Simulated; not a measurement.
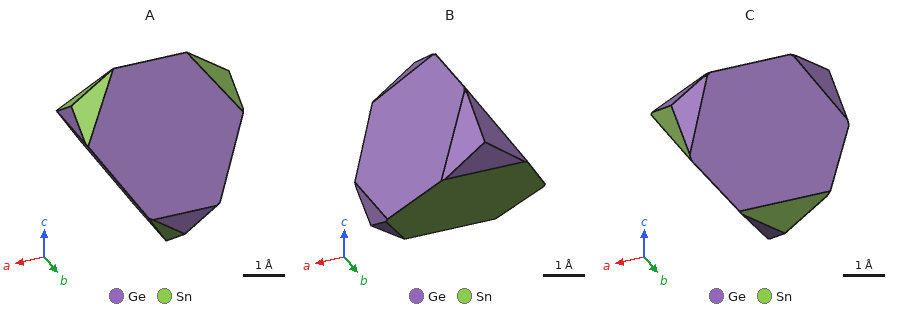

Computed Voronoi cells of the 3 sites of this structure, drawn to one scale and in one orientation; each face has the colour of the neighbour behind it.

SnGe3, space group P-4m2 (No. 115), a = 4.235 Å, b = 4.235 Å, c = 6.015 Å, α = 90.00°, β = 90.00°, γ = 90.00°

```tsv
site	Wyckoff	x	y	z
Ge1	2g	0.5000	0.0000	0.7672
Ge2	1a	0.0000	0.0000	0.0000
Sn	1c	0.5000	0.5000	0.5000
```

Origin: the geometry relaxed with DFT PBE, scalar-relativistic, plane waves, PAW.

Which cell belongs to which site?

A is Ge2 (4 faces above 1 % of the solid angle, 25.6 Å³, mostly facing Ge); B is Ge1 (10 faces above 1 % of the solid angle, 26.9 Å³, facing Ge 57 %, Sn 43 %); C is Sn (8 faces above 1 % of the solid angle, 28.4 Å³, mostly facing Ge).

The PBE cell relaxation behind this (4 atoms in its input) needed 3.9 min of wall time on one thread of Arm Neoverse V2, with a peak memory of 0.56 GiB. The host was shared with other jobs. The program was a development build.
